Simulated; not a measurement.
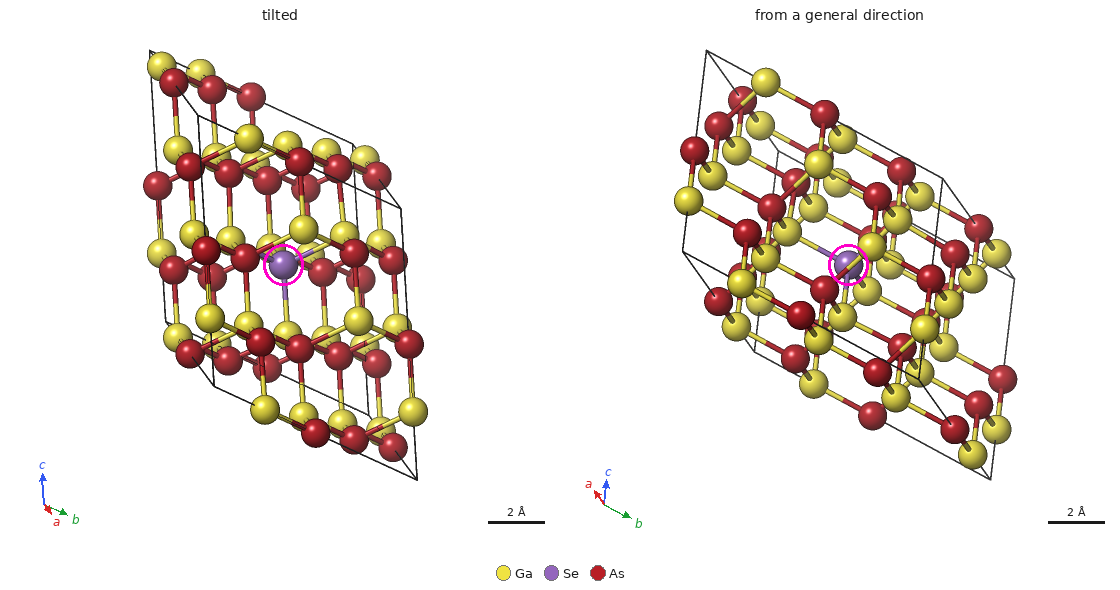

An orthographic ball-and-stick view of the structure, slightly off an axis and from a general direction. The supercell is outlined; an atom on or near a face, edge or corner is repeated at each equivalent position. The host is GaAs, in a cell of 32 sites, and the cell carries a charge of +1. A ring marks the defect's site.

> Spot the defect.

Selenium on an arsenic site (a substitutional impurity). It is bonded to four Ga in a tetrahedral arrangement at about 2.5 Å.

The atoms were relaxed in the host's cell with the program, DFT PBEsol, scalar-relativistic, plane waves, PAW.

The PBEsol relaxation behind this (32 atoms in its input) took 8.3 min of wall time on 4 threads of Arm Neoverse V1, with a peak memory of 4.8 GiB. The machine was shared, so the time is rough. The program was a development build.
